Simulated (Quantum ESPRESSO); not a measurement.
# Energy of HgSe along an even scaling of the cell

System: HgSe (F-43m, 2 atoms in the cell).
Method: Kohn-Sham DFT of a periodic cell, rev-vdW-DF2, PseudoDojo 0.4.1 SR PBE standard, no spin polarisation (Quantum ESPRESSO 7.5).

The 7 runs differ only in the geometry, by an even scaling of the cell at fixed fractional positions. The structure derives from an entry of the Crystallography Open Database.

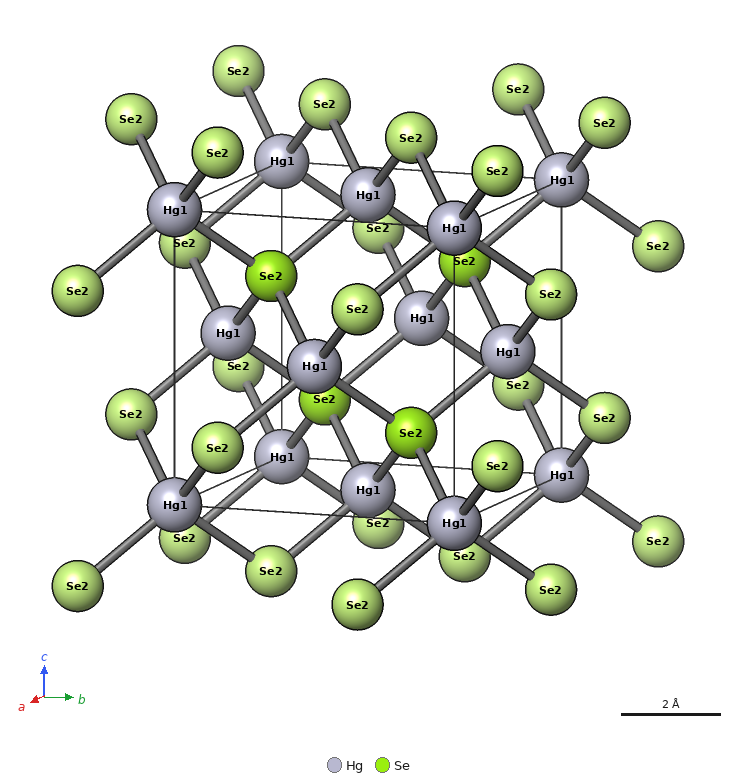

Figure 1. The structure of run 4 (ball-and-stick view of the cell 4 times as large as that of the calculation, set on its symmetry axes, seen slightly off an axis; neighbours outside the cell are drawn fainter; atoms are numbered from 1 in the order of the input).

### Input of run 4
```
&CONTROL
  calculation = 'scf'
  prefix = 'pwscf'
  outdir = './tmp'
  pseudo_dir = './pseudo'
  tprnfor = .true.
  tstress = .true.
  disk_io = 'nowf'
/
&SYSTEM
  ibrav = 0
  nat = 2
  ntyp = 2
  ecutwfc = 86
  nbnd = 26
  input_dft = 'vdw-df2-b86r'
  occupations = 'smearing'
  smearing = 'fd'
  degauss = 0.00367493
/
&ELECTRONS
  conv_thr = 4d-10
  electron_maxstep = 120
  mixing_beta = 0.5
/
ATOMIC_SPECIES
Hg   200.5920 Hg.upf
Se    78.9710 Se.upf
CELL_PARAMETERS angstrom
   0.0000000000    3.0390000000    3.0390000000
   3.0390000000    0.0000000000    3.0390000000
   3.0390000000    3.0390000000    0.0000000000
ATOMIC_POSITIONS crystal
Hg     0.0000000000    0.0000000000    0.0000000000
Se     0.7500000000    0.7500000000    0.7500000000
K_POINTS automatic
7 7 7 0 0 0
```

Command:
```bash
OMP_NUM_THREADS=1 pw.x -in pw.in > pw.out
```

Run 3 differs from it as follows:
```diff
-   0.0000000000    3.0390000000    3.0390000000
-   3.0390000000    0.0000000000    3.0390000000
-   3.0390000000    3.0390000000    0.0000000000
+   0.0000000000    3.0186034123    3.0186034123
+   3.0186034123    0.0000000000    3.0186034123
+   3.0186034123    3.0186034123    0.0000000000
```

### Results, with one run withheld

```csv
run,volume per atom (Å³),"free energy per atom, from the lowest run given (meV)",pressure (GPa)
1,26.383,71.65,7.62
2,26.944,47.88,5.97
3,27.505,?,?
4,28.067,16.12,3.19
5,28.628,7.00,2.02
6,29.189,1.77,0.97
7,29.751,0.00,0.04
```

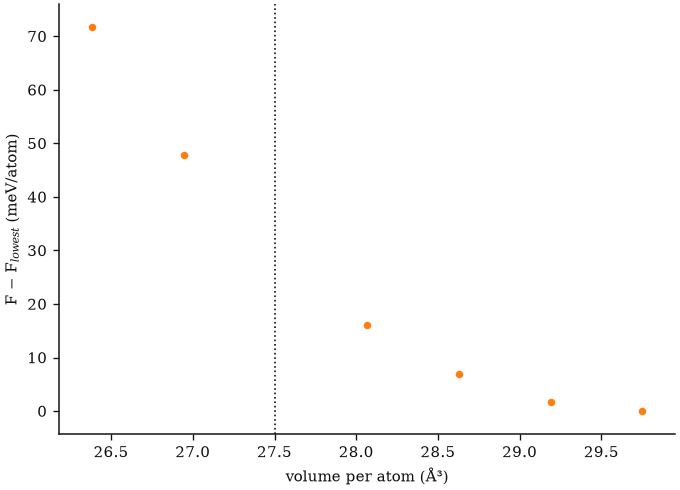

Figure 2. Free energy per atom of the runs given; the dotted line marks run 3.

Estimate the energy of run 3 from the others.

A cubic polynomial in V^(−2/3) (the Birch–Murnaghan form), fitted to the 6 runs given, misses them by at most 0.01 meV per atom. With x = V^(−2/3) − 0.10815 Å⁻², it reads F = 15.14 + 7514.2 x + 9.4922e+05 x² + 4.2724e+06 x³ (meV per atom). At run 3 it gives 29.58 meV per atom, and the run itself gives 29.57. The slope of the fit gives a pressure −dF/dV of 4.51 GPa there, and the run prints 4.50 GPa. The fit has no minimum inside this range.

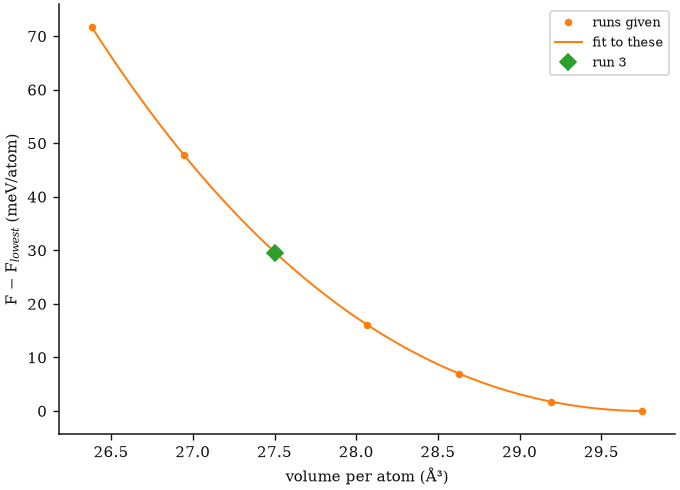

Figure 3. The fit and the withheld run.

### Some lines of the output (run 3)
```
[...]
     unit-cell volume          =     371.2315 (a.u.)^3
     number of k points=    20  Fermi-Dirac smearing, width (Ry)=  0.0037
     total energy              =    -575.43323536 Ry
     total energy              =    -575.45754065 Ry
     total energy              =    -575.45947359 Ry
     total energy              =    -575.45953541 Ry
     total energy              =    -575.45953769 Ry
     total energy              =    -575.45953795 Ry
     total energy              =    -575.45953796 Ry
     the Fermi energy is     9.3437 ev
!    total energy              =    -575.45953796 Ry
     The total energy is F=E-TS. E is the sum of the following terms:
     Computing stress (Cartesian axis) and pressure
          total   stress  (Ry/bohr**3)                   (kbar)     P=       44.98
```

Notes: Further notes kept with the run: potentials made for another functional. Points of doubt noted for this run: potentials made for another functional. Spin–orbit coupling is left out, which matters for Hg.

Cost: 7 timed runs behind this (rev-vdW-DF2 single point; inputs of 2 atoms) took 1.9 to 2 min of wall time each (median 1.9 min), on one thread of AMD EPYC 7R43 (Zen 3). The hosts were shared with other jobs, which can slow a run.
